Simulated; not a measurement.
System: ScCu.

Input

```
crystal:
  lattice:
    - [3.15832, 0.0, 0.0]
    - [0.0, 3.15832, 0.0]
    - [0.0, 0.0, 3.256]
  atoms:
    - { symbol: Sc, position: [0.5, 0.5, 0.5] }
    - { symbol: Cu, position: [0.0, 0.0, 0.0] }
basis:
  ecutwfc: 500
kpoints:
  mp_grid: { grid: [14, 14, 14] }
hamiltonian:
  xc: r2scan
scf:
  occupations: { method: gaussian, width: 0.15 }
output:
  forces: true
  stress: true
  eigenvalues: true
  write_density: true
  write_potential: true
  elf: true
  volumetric_format: npy
```

Launched as:

```sh
dft run input.yaml --threads 1 --pin off --max-ram 2560MiB --backend cpu --events-out ev --progress --plain --runs-dir out
```

Below, planes, directions and counts refer to the conventional cell (a = 3.16 Å, b = 3.16 Å, c = 3.26 Å, α = 90.00°, β = 90.00°, γ = 90.00°).

Space group P4/mmm; changed on purpose from its base cell (strain -0.0300 x Voigt [1, 1, 0, 0, 0, 0], atoms carried along); computed pressure about 4 GPa in this cell; computed without spin polarisation.

Theory: DFT r2SCAN, scalar-relativistic, plane waves, PAW.

### What can the converged valence pseudo-density and electron localisation function tell about the bonding?

Sc–Cu (2.76 Å): the density is about 0.2 e/Å³ at the midpoint; the ELF is about 0.25 at the midpoint: no shared electron pair shows on this line.
Sc–Sc (3.26 Å): the density is about 0.1 e/Å³ at the midpoint; the ELF is about 0.15 at the midpoint: no localised pair shows between them.
Cu–Cu (3.26 Å): ρ at the midpoint is about 0.18 e/Å³; the ELF reaches about 0.50 near the midpoint.

### Does the calculation give a band gap?

It has no gap at the Fermi level in this calculation.

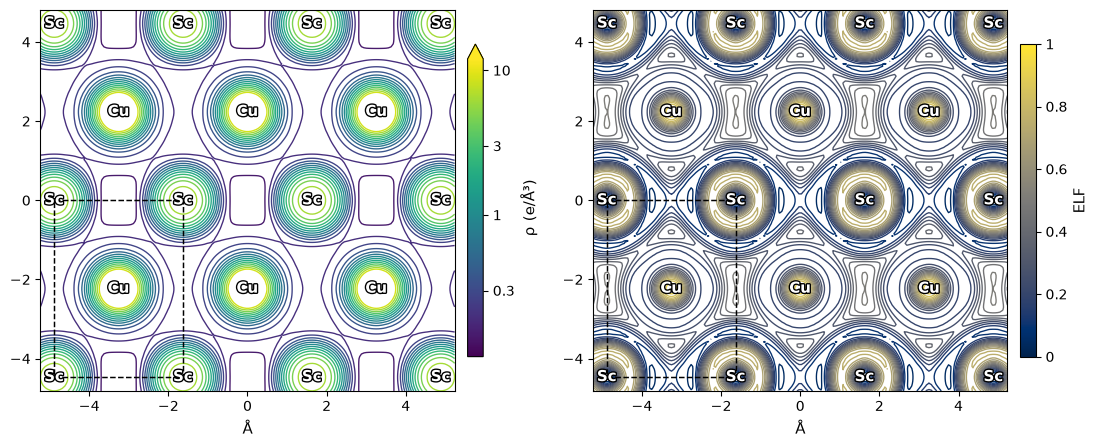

Computed valence pseudo-density and electron localisation function on the (11̄0) plane of the conventional cell, in this order. 

Core electrons are frozen (PAW), and the valence fields are smoothed inside the atomic spheres.

The r2SCAN single point behind this (2 atoms in its input) took 14 s (wall time) on one thread of virtual AMD Turin (Zen 5), with a peak memory of 0.57 GiB. The host was shared, and the program was a development build.
